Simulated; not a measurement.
## Run report: TaN, single-point calculation (part 2 of 2)

The same run, continued: TaN (slab, 24 atoms in the cell); DFT PBE, scalar-relativistic, plane waves, PAW, no spin polarisation; cutoff 420 eV, 4×4×1 k-mesh, Gaussian smearing of 0.1 eV. The structure derives from an entry of the Crystallography Open Database. It belongs to a series of runs on one base structure; here: the slab at its places in the relaxed adsorbed structure.

Geometry of the input (Å; fractional positions):
```
6.2470  0.0000  0.0000
-3.1235  5.4100  0.0000
0.0000  0.0000  24.3758
Ta 0.1667  0.3333  0.3282
Ta 0.1667  0.8333  0.3282
Ta 0.6667  0.3333  0.3282
Ta 0.6667  0.8333  0.3282
N  0.3333  0.1667  0.3805
N  0.3333  0.6667  0.3805
N  0.8333  0.1667  0.3805
N  0.8333  0.6667  0.3805
Ta 0.5000  0.5000  0.4328
Ta 0.5000  0.0000  0.4328
Ta -0.0000  0.5000  0.4328
Ta 0.0000  0.0000  0.4328
N  0.6581  0.3464  0.4843
N  0.6563  0.8105  0.4844
N  0.1843  0.3444  0.4844
N  0.1622  0.8295  0.4850
Ta 0.8126  0.6556  0.5493
Ta 0.8251  0.1614  0.5288
Ta 0.3135  0.6579  0.5465
Ta 0.3113  0.1538  0.5448
N  -0.0120  0.4971  0.5800
N  -0.0118  -0.0103  0.5799
N  0.4842  0.4910  0.5823
N  0.4881  -0.0054  0.5768
```

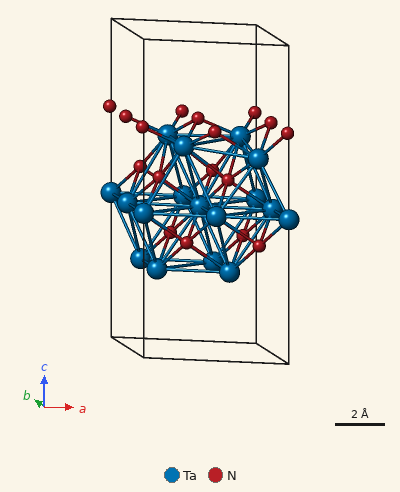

Figure 1. The structure as given in the input (ball-and-stick view of the cell of the calculation, with the vacuum cut short, seen slightly off an axis).

## What the program printed, continued
```
--- Forces (eV/Å), atoms counted from 1 ---
  atom   1  Ta    -0.10264269    -0.06985759     0.83833396
  atom   2  Ta    -0.07821814    -0.07457266     0.30144352
  atom   3  Ta     0.01660661    -0.11036380     0.72640342
  atom   4  Ta    -0.08144078     0.05843076     0.71906779
  atom   5  N      0.01882299     0.12242104    -0.54948593
  atom   6  N      0.10721862    -0.03314894    -0.55409727
  atom   7  N      0.01143892     0.02335467    -1.12247962
  atom   8  N     -0.08887716    -0.06177760    -0.41500163
  atom   9  Ta    -0.11141685    -0.03616242    -0.59684308
  atom  10  Ta     0.84041970     0.47381457     0.14298120
  atom  11  Ta     0.22686619    -0.96979114     0.21310019
  atom  12  Ta    -0.76196011     0.68206484     0.29171686
  atom  13  N     -0.00138377     0.00243808     0.00059969
  atom  14  N      0.00074476     0.00046300    -0.00131057
  atom  15  N     -0.00014271     0.00124777     0.00011245
  atom  16  N      0.00017778     0.00014760    -0.00211451
  atom  17  Ta     0.01453319     0.01384941     0.00482168
  atom  18  Ta     0.00650168    -0.00207082     0.00873272
  atom  19  Ta    -0.00577881    -0.00557964    -0.02369311
  atom  20  Ta    -0.01309437    -0.01396955     0.01251520
  atom  21  N      0.00027023     0.00706741     0.00118956
  atom  22  N      0.00134317    -0.01119856    -0.01953188
  atom  23  N     -0.00785520     0.01462128     0.01178451
  atom  24  N      0.00786893    -0.01142951     0.01186826
  max |Σ_I F_I| component: 1.13e-4 eV/Å
--- Band table (eV; the first three rows and the last of 10) ---
  k-point 0: bands = ["-66.5698", "-66.3632", "-66.3372", "-66.3306", "-66.3008", "-66.2685", "-66.2448", "-65.6789", "-65.6533", "-65.6426", "-65.6404", "-65.6363", "-33.4205", "-33.4126", "-33.3781", "-33.2980", "-33.2224", "-33.2070", "-33.1967", "-33.0085", "-32.9544", "-32.9312", "-32.9142", "-32.8853", "-32.8811", "-32.8366", "-32.8314", "-32.8127", "-32.7487", "-32.7422", "-32.7300", "-32.6763", "-32.6720", "-32.3453", "-32.3385", "-32.3379", "-32.3278", "-32.2867", "-32.2788", "-32.2726", "-32.2079", "-32.1819", "-32.1084", "-31.9441", "-31.9428", "-31.9369", "-31.8201", "-31.8190", "-14.9117", "-13.8421", "-13.8078", "-13.7763", "-13.6069", "-12.9888", "-12.9226", "-12.8977", "-11.9529", "-11.4519", "-11.3337", "-11.2360", "-6.1742", "-6.1580", "-6.0710", "-5.7489", "-4.4446", "-4.3254", "-4.3047", "-3.9241", "-3.8347", "-3.8153", "-3.7315", "-3.7235", "-3.6363", "-3.5673", "-3.4605", "-3.3037", "-3.2629", "-3.2216", "-3.0808", "-2.5364", "-2.5306", "-2.4018", "-2.3679", "-2.2503", "-2.0975", "-2.0846", "-1.9991", "-1.1812", "-0.8106", "-0.7551", "-0.6513", "-0.6322", "-0.5616", "-0.4071", "-0.3705", "-0.3239", "0.1313", "0.1496", "0.3012", "1.4560", "1.9834", "2.0671", "2.0902", "2.5912", "2.7256", "2.7973", "2.9406", "2.9607", "2.9808", "3.3464", "3.6644", "3.7092", "4.3851", "4.4517", "4.4819", "4.6367", "4.7247", "4.7321", "4.8245", "4.8911", "4.9196", "4.9594", "5.0616", "5.3268", "5.3353", "5.3505", "5.4488", "5.4925", "5.6970", "5.7553", "5.7882", "5.8469"]
  k-point 1: bands = ["-66.5696", "-66.3597", "-66.3395", "-66.3317", "-66.2986", "-66.2706", "-66.2451", "-65.6746", "-65.6559", "-65.6423", "-65.6405", "-65.6383", "-33.3860", "-33.3474", "-33.3197", "-33.2443", "-33.2071", "-33.1607", "-33.1459", "-33.0108", "-32.9841", "-32.9416", "-32.9256", "-32.8989", "-32.8786", "-32.8664", "-32.8431", "-32.8150", "-32.8099", "-32.7726", "-32.7618", "-32.7536", "-32.6883", "-32.3302", "-32.3088", "-32.2984", "-32.2937", "-32.2765", "-32.2732", "-32.2611", "-32.2278", "-32.1909", "-32.1063", "-31.9857", "-31.9824", "-31.9230", "-31.8981", "-31.8370", "-14.6510", "-13.7858", "-13.6886", "-13.6648", "-13.5208", "-13.1542", "-13.0224", "-12.9851", "-11.9883", "-11.5602", "-11.4336", "-11.3130", "-5.7907", "-5.7803", "-5.6267", "-5.5211", "-4.5682", "-4.4596", "-4.3815", "-4.0735", "-3.8111", "-3.7561", "-3.7096", "-3.5713", "-3.5334", "-3.4860", "-3.3855", "-3.3032", "-3.2446", "-3.2298", "-3.0915", "-2.9533", "-2.8950", "-2.6542", "-2.4980", "-2.2986", "-2.2376", "-2.1286", "-2.0328", "-1.6108", "-1.0138", "-0.8478", "-0.7171", "-0.6094", "-0.4174", "-0.3620", "-0.2896", "-0.1680", "0.2115", "0.5160", "0.5963", "1.1955", "1.6401", "2.3613", "2.3837", "2.5624", "2.6252", "2.6423", "2.7234", "2.8397", "3.0052", "3.4338", "3.8091", "3.8814", "3.9773", "4.0387", "4.1264", "4.3092", "4.3791", "4.5109", "4.5663", "4.7031", "4.7517", "4.9224", "4.9740", "5.0420", "5.1471", "5.2749", "5.3437", "5.4274", "5.5189", "5.5646", "5.6383", "5.7254"]
  k-point 2: bands = ["-66.5693", "-66.3544", "-66.3441", "-66.3324", "-66.2960", "-66.2732", "-66.2455", "-65.6662", "-65.6628", "-65.6414", "-65.6408", "-65.6405", "-33.3468", "-33.2619", "-33.2362", "-33.1928", "-33.1777", "-33.0744", "-33.0483", "-33.0172", "-33.0035", "-32.9846", "-32.9598", "-32.9534", "-32.9324", "-32.9148", "-32.8695", "-32.8602", "-32.8461", "-32.8156", "-32.8011", "-32.7598", "-32.7045", "-32.3188", "-32.3116", "-32.2847", "-32.2784", "-32.2556", "-32.2415", "-32.2384", "-32.1955", "-32.1169", "-32.0847", "-32.0754", "-32.0408", "-32.0369", "-31.8848", "-31.8756", "-14.1123", "-13.9949", "-13.4989", "-13.4730", "-13.4185", "-13.3995", "-13.1654", "-13.1331", "-12.0205", "-11.7061", "-11.4925", "-11.3805", "-5.2743", "-5.1872", "-5.1669", "-5.0081", "-4.5213", "-4.4578", "-4.4317", "-4.3674", "-3.9920", "-3.8654", "-3.8345", "-3.7721", "-3.6040", "-3.5304", "-3.4892", "-3.4149", "-3.4030", "-3.2486", "-3.0541", "-3.0324", "-2.9611", "-2.9101", "-2.5102", "-2.4567", "-2.2952", "-2.1913", "-2.0845", "-1.7800", "-1.2277", "-0.8828", "-0.7394", "-0.6585", "-0.5217", "-0.2248", "-0.1589", "-0.0011", "0.5839", "0.6765", "1.3070", "1.3646", "1.5428", "1.5690", "1.7552", "1.9070", "2.5294", "2.8449", "2.9428", "3.0004", "3.2732", "3.5270", "3.5416", "3.6319", "3.6890", "3.8427", "3.9281", "4.0491", "4.1260", "4.2176", "4.2851", "4.6056", "4.7305", "4.8639", "4.9401", "4.9779", "5.1180", "5.2571", "5.2857", "5.4880", "5.5198", "5.5829", "5.6496", "5.6977"]
  k-point 9: bands = ["-66.5693", "-66.3511", "-66.3487", "-66.3311", "-66.2978", "-66.2697", "-66.2471", "-65.6662", "-65.6628", "-65.6413", "-65.6409", "-65.6405", "-33.3413", "-33.2593", "-33.2350", "-33.1904", "-33.1866", "-33.0738", "-33.0488", "-33.0186", "-33.0027", "-32.9819", "-32.9681", "-32.9565", "-32.9262", "-32.9119", "-32.8737", "-32.8670", "-32.8424", "-32.8178", "-32.7908", "-32.7534", "-32.7137", "-32.3186", "-32.3119", "-32.2831", "-32.2800", "-32.2547", "-32.2423", "-32.2392", "-32.1979", "-32.1165", "-32.0843", "-32.0748", "-32.0397", "-32.0361", "-31.8839", "-31.8782", "-14.1013", "-14.0058", "-13.4942", "-13.4740", "-13.4201", "-13.4087", "-13.1579", "-13.1345", "-12.0052", "-11.7211", "-11.4939", "-11.3721", "-5.2704", "-5.1939", "-5.1544", "-5.0127", "-4.5150", "-4.4558", "-4.4244", "-4.3731", "-3.9918", "-3.8539", "-3.8461", "-3.7780", "-3.6102", "-3.5372", "-3.4866", "-3.4213", "-3.3880", "-3.2581", "-3.0530", "-3.0301", "-2.9605", "-2.9274", "-2.4863", "-2.4487", "-2.3188", "-2.1948", "-2.0605", "-1.7947", "-1.1936", "-0.8555", "-0.7708", "-0.6870", "-0.5125", "-0.2204", "-0.1501", "-0.0466", "0.5581", "0.6762", "1.3102", "1.3671", "1.5438", "1.5666", "1.7635", "1.9009", "2.5426", "2.8481", "2.9502", "2.9946", "3.2683", "3.4906", "3.5529", "3.6533", "3.6916", "3.8323", "3.9342", "3.9902", "4.1342", "4.2113", "4.3009", "4.6032", "4.7472", "4.8806", "4.9275", "4.9689", "5.1111", "5.2618", "5.2952", "5.4621", "5.5215", "5.6037", "5.6688", "5.6915"]
```

## Results in brief

- outcome: converged
- electrons treated: 216
- free energy: −123807.6681 eV
- work function, top face: 5.41 eV
- work function, bottom face: 5.04 eV
- Fermi energy: 3.009 eV
- gap on the k-point mesh: none (metallic)
- work function (upper face): 5.41 eV
- largest force (length of the vector): 1.123 eV/Å
- hardware: 4 threads of Arm Neoverse V1, 24 GiB of memory available, shared host
- wall time: 34 s (CPU time 2.2 min)
- peak memory: 2.4 GiB

## Remarks

Spin–orbit coupling is left out, which matters for Ta.
